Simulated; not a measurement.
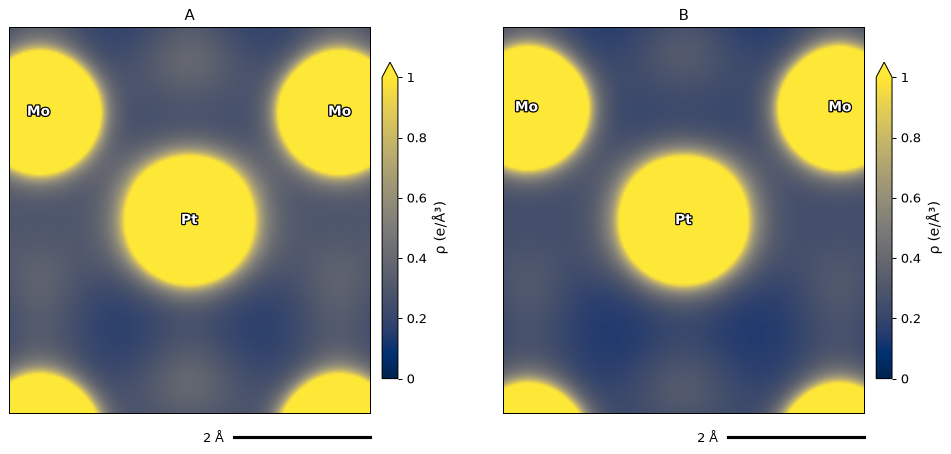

MoPt. The valence charge density (pseudo) of two cells that differ in size, on the (110) plane of each (indices in the axes of the calculation cell), at one length scale and on one colour scale; one has 14.7 and the other 16.5 Å³ an atom.

Level of theory: Kohn-Sham DFT of a periodic cell, r2SCAN, built-in PAW.

The larger cell:

```xyz
2
Lattice="2.8768 0.0000 0.0000 -1.4384 2.4914 0.0000 0.0000 0.0000 4.6159" Properties=species:S:1:pos:R:3 pbc="T T T"
Pt    0.0000    1.6609    2.3079
Mo    1.4384    0.8305    0.0000
```

The smaller cell: a = 2.764 Å, b = 2.764 Å, c = 4.435 Å, α = 90.00°, β = 90.00°, γ = 120.00°.

**Which is the denser cell? Describe the effect of the change.**

Panel A is the smaller cell, by 11 % in volume. From the larger cell to the smaller, the shortest Mo–Pt contact goes from 2.84 to 2.73 Å, and the density at its midpoint from 0.33 to 0.4 e/Å³; the pressure goes from −19 to 12 GPa.

Timing: of two timed runs behind this (r2SCAN single point; inputs of 2 atoms), the shorter took 7 s of wall time and the longer 7.1 s, on 2 threads of Intel Xeon at 2.7 GHz. The hosts were shared, and the program was a development build.
